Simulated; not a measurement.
# NiO: 5 runs along one coordinate

System: NiO (Fm-3m, 2 atoms in the cell).
Method: Kohn-Sham DFT of a periodic cell, revPBE with D3(BJ), DFT+U, NC, spin-polarised.

The 5 runs differ only in the geometry, by an even scaling of the cell at fixed fractional positions. The structure derives from an entry of the Crystallography Open Database.

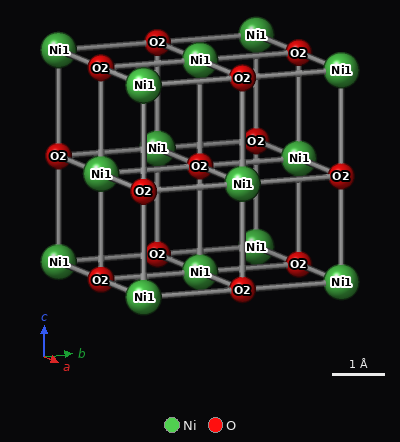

Figure 1. The structure of run 3 (ball-and-stick view of the cell 4 times as large as that of the calculation, set on its symmetry axes, seen slightly off an axis; atoms are numbered from 1 in the order of the input).

**Input of run 3**
```yaml
crystal:
  lattice:
    - [0.0, 2.0997159621, 2.0997159621]
    - [2.0997159621, 0.0, 2.0997159621]
    - [2.0997159621, 2.0997159621, 0.0]
  atoms:
    - { symbol: Ni, position: [0.0, 0.0, 0.0], spin: 1.0 }
    - { symbol: O, position: [0.5, 0.5, 0.5] }
hamiltonian:
  xc: revpbe
  pseudopotentials: { kind: nc }
  dispersion: d3bj
  hubbard:
    sites: [{ species: Ni, l: d, u_eff: 7.0 }]
    projectors: all-electron-atomic
    double_counting: amf
magnetization:
  spin_polarized: true
kpoints:
  mp_grid: { grid: [11, 11, 11] }
scf:
  occupations: { method: methfessel_paxton, width: 0.1 }
output:
  forces: true
  stress: true
  eigenvalues: true
```

Command:
```bash
dft run input.yaml --threads 1 --pin off --max-ram 2560MiB --backend cpu --events-out ev --progress --plain --runs-dir out
```

Lattice vectors (Å) and fractional positions of run 3:
```
   0.000000    2.099716    2.099716
   2.099716    0.000000    2.099716
   2.099716    2.099716    0.000000
Ni  0.000000  0.000000  0.000000
O   0.500000  0.500000  0.500000
```

Run 4 differs from it as follows:
```diff
-    - [0.0, 2.0997159621, 2.0997159621]
-    - [2.0997159621, 0.0, 2.0997159621]
-    - [2.0997159621, 2.0997159621, 0.0]
+    - [0.0, 2.1133508634, 2.1133508634]
+    - [2.1133508634, 0.0, 2.1133508634]
+    - [2.1133508634, 2.1133508634, 0.0]
```

**Results, with one run withheld**

```tsv
run	volume per atom (Å³)	free energy per atom, from the lowest run given (meV)	pressure (GPa)	gap on the mesh (eV)
1	8.713	93.49	31.52	1.93
2	8.894	61.40	25.10	1.83
3	9.257	18.67	13.03	1.64
4	9.439	?	?	?
5	9.620	0.00	3.93	1.47
```

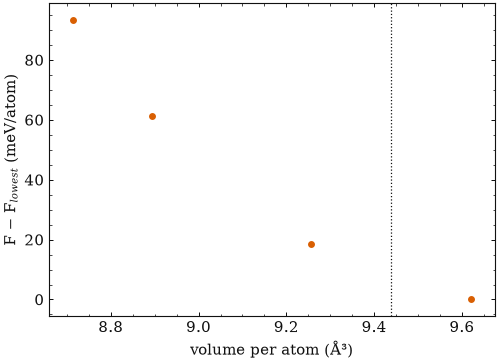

Figure 2. Free energy per atom of the runs given; the dotted line marks run 4.

What should run 4 give?

A quadratic polynomial in V^(−2/3) (the Birch–Murnaghan form), fitted to the 4 runs given, misses them by at most 0.08 meV per atom. With x = V^(−2/3) − 0.22926 Å⁻², it reads F = 32.811 + 6594.4 x + 3.1606e+05 x² (meV per atom). At run 4 it gives 6.54 meV per atom, and the run itself gives 6.76. The slope of the fit gives a pressure −dF/dV of 8.12 GPa there, and the run prints 8.12 GPa. The fit has no minimum inside this range. The gap on the mesh goes, without turning, from 1.93 eV in run 1 to 1.47 eV in run 5; run 4 has 1.56 eV. These are gaps of this functional on this mesh, which can miss the band edges; they aren't the measured gap.

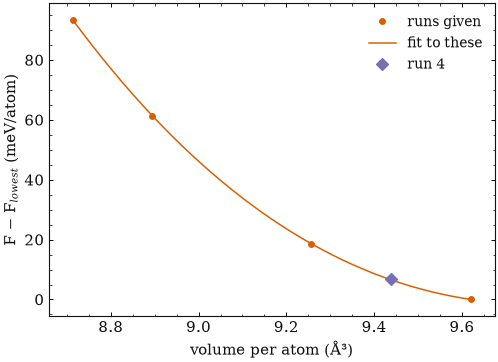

Figure 3. The fit and the withheld run.

**Output, shortened to warnings, some set-up lines, iterations and results (run 4)**
```
Basis set: ecut = 1400 eV, 2229 PW (Γ), exchange–correlation on 80×80×80 points (8 copies of the dense FFT grid, shifted against one another)
Symmetry: 48 space group operations
k-points: 56 of 1331
Initial density: superposition of atomic densities (chi_scale 0.1, normalization cell, long waves kept (reshape's long-wave potential 0.00 eV rms))
[...]
SCF iter   1: F=—  HF=-5105.309306 eV  |F-HF|=—  |Δ(HF+E_count)|=         —  Δρ=3.05e-1 (↑1.64e-1 ↓3.05e-1)  dr2=3.08e1  dr2_m=1.24e0  M=0.172 μB ∫|m|=0.179 μB  β_m=0.30  …
SCF iter   2: F=—  HF=-5101.226672 eV  |F-HF|=—  |Δ(HF+E_count)|=    4.08e0  S|Δr|=    0.00e0  Δρ=1.12e-1 (↑7.18e-2 ↓1.12e-1)  dr2=6.82e-1  dr2_m=2.52e-1  M=0.574 μB …
SCF iter   3: F=—  HF=-5101.565316 eV  |F-HF|=—  |Δ(HF+E_count)|=   3.39e-1  S|Δr|=    0.00e0  Δρ=1.12e-1 (↑3.99e-2 ↓1.12e-1)  dr2=3.39e-1  dr2_m=4.75e-1  M=0.961 μB …
SCF iter   4: F=—  HF=-5102.141741 eV  |F-HF|=—  |Δ(HF+E_count)|=   5.76e-1  S|Δr|=    0.00e0  Δρ=1.03e-1 (↑6.80e-2 ↓1.03e-1)  dr2=8.20e-2  dr2_m=1.22e0  M=1.720 μB …
SCF iter   5: F=—  HF=-5103.034975 eV  |F-HF|=—  |Δ(HF+E_count)|=   8.93e-1  S|Δr|=    0.00e0  Δρ=5.36e-2 (↑2.81e-2 ↓5.36e-2)  dr2=1.46e-1  dr2_m=2.58e-1  M=2.000 μB …
[... 5 lines ...]
SCF iter  11: F=—  HF=-5103.901453 eV  |F-HF|=—  |Δ(HF+E_count)|=   2.06e-4  S|Δr|=    0.00e0  Δρ=3.66e-4 (↑3.66e-4 ↓1.81e-4)  dr2=9.40e-6  dr2_m=1.08e-5  M=2.000 μB …
SCF iter  12: F=—  HF=-5103.901453 eV  |F-HF|=—  |Δ(HF+E_count)|=   8.40e-7  S|Δr|=    0.00e0  Δρ=1.32e-4 (↑1.32e-4 ↓1.32e-4)  dr2=5.70e-8  dr2_m=2.93e-6  M=2.000 μB …
SCF iter  13: F=-5103.901456 eV  HF=-5103.901456 eV  |F-HF|=4.01e-9  |Δ(HF+E_count)|=   2.14e-6  S|Δr|=    0.00e0  Δρ=9.96e-6 (↑9.96e-6 ↓6.75e-6)  dr2=1.04e-8  dr2_m=7.50e-9  …
SCF iter  14: F=-5103.901456 eV  HF=-5103.901456 eV  |F-HF|=4.27e-11  |Δ(HF+E_count)|=   3.16e-9  S|Δr|=    0.00e0  Δρ=8.90e-7 (↑4.89e-7 ↓8.90e-7)  dr2=4.03e-11  …
SCF 1 converged in 14 iterations: F = -5103.901456 eV  dr2 = 4.03e-11
this state was not tested for a lower state beside it, because cold or Methfessel-Paxton smearing, or corrected tetrahedra, fill the levels in a way that the test cannot read (fill_not_monotonic; see scf.lower_state_search)
SCF converged after 14 iterations
an eigenvalue changed by more than its tolerance at an iteration that met the thresholds in force, so the SCF went on 1 time: the last check found none over its tolerance
Magnetization: 2.0000 μB (13.0000 up, 11.0000 down)
Absolute magnetization: 2.0048 μB (∫|ρ↑−ρ↓|)
Spin contamination: 0.0015 ħ² per cell (⟨S²⟩ above its minimum at these occupations)
Per-site moments (μB) at R_I (Å): [(1.8028088534451154, 0.8717572311525), (0.12070989135033368, 0.8717572311525)]
Free energy (F): -5103.901456 eV
Harris-Foulkes:  -5103.901456 eV  (|F-HF|=4.27e-11)
Internal energy: -5103.901456 eV  (E = F + TS)
E sigma→0 (E₀):  -5103.901456 eV
Fermi energy:    14.573628 eV
Step filling:    the computed levels leave a gap of 1.5563 eV = 15.6 smearing widths at the electron count; against every level under it full and every level over it empty, smearing changes F+E_penalty+E_count by +4.19e-28 meV and its σ→0 estimate by -1.24e-26 meV
--- Per-component energies (eV) ---
  E_band       = -357.584169
  E_kinetic    = 2611.201292
  E_local      = -4243.991204  (includes V_loc(G=0)·N_el)
  E_nonlocal   = -1090.092231
  E_hartree    = 1559.753380
  E_xc         = -724.101513
  E_vxc        = -747.942818  (∫ρ·V_xc dr)
  E_hubbard    = -3.132772  (on-site DFT+U / exact-exchange correction)
  E_vhub       = -6.265552  (the Hubbard potential's part of the band-sum identity)
  E_ewald      = -3212.524009
  E_disp       = -1.014398  (pairwise vdW)
  E_smearing   = 0.000000  (= −TS)
  E_closure    = -0.000000  (closes the sum)
  Σ components = -5103.901456   (vs F -5103.901456, Δ=0.00e0)
DFT+U double counting: amf (around mean field; hamiltonian.hubbard.double_counting)
--- Forces (eV/Å), atoms counted from 1 ---
  atom   1  Ni    -0.00000000     0.00000000     0.00000000
  atom   2  O      0.00000000    -0.00000000    -0.00000000
  max |Σ_I F_I| component: 5.96e-29 eV/Å
--- Stress (GPa, compression-positive) ---
        8.124184      -0.000000      -0.000000
       -0.000000       8.124184      -0.000000
        0.000000       0.000000       8.124184
  P = ⅓ Tr σ = 8.1242 GPa (81.242 kbar)
Occupation matrices written to [file]
```

The program warns: no lower state was ruled out. Points of doubt noted for this run: forces on files of another functional; state may lie high.

Cost: 5 timed runs behind this (revPBE+D3(BJ)+U single point; inputs of 2 atoms) took 6.5 to 8.3 s of wall time each (median 7 s), on one thread of Intel Xeon 6975P-C (Granite Rapids). The hosts were shared, and the program was a development build.
